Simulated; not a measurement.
System: NbN, space group P6_3/mmc (No. 194).

Structure:
```
Nb N
1.0
     2.96700    0.00000    0.00000
    -1.48350    2.56950    0.00000
     0.00000    0.00000    5.53800
Nb N
2 2
Direct
  0.33333 0.66667 0.25000
  0.66667 0.33333 0.75000
  0.00000 0.00000 0.00000
  0.00000 0.00000 0.50000
```

Computed with an electronic-structure code: volume and cell lengths of one structure relaxed by several density functionals; plane waves with PAW datasets, Γ-centred k mesh. All runs: no spin polarisation.

```csv
setting,value
occupations,Gaussian
smearing width,0.1 eV
```

The space group named is that of the starting cell.

What does the calculation give for the volume by functional? The cases: LDA; PBE; PBE+D3(BJ).

LDA gives 10.263 Å³/atom, PBE+D3(BJ) 10.469 Å³/atom and PBE 10.731 Å³/atom.

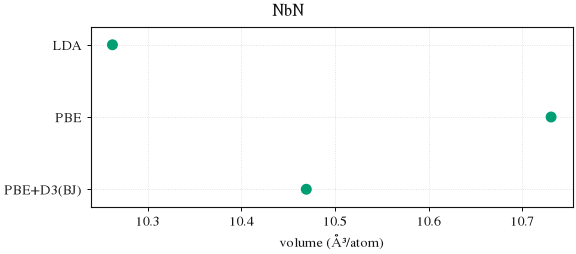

Cost: 3 of the runs behind this (inputs of 4 atoms) needed 62 to 72 s of wall time each, on one thread of Arm Neoverse V2 or Intel Xeon at 2.7 GHz. The hosts were shared with other jobs. The program was a development build.
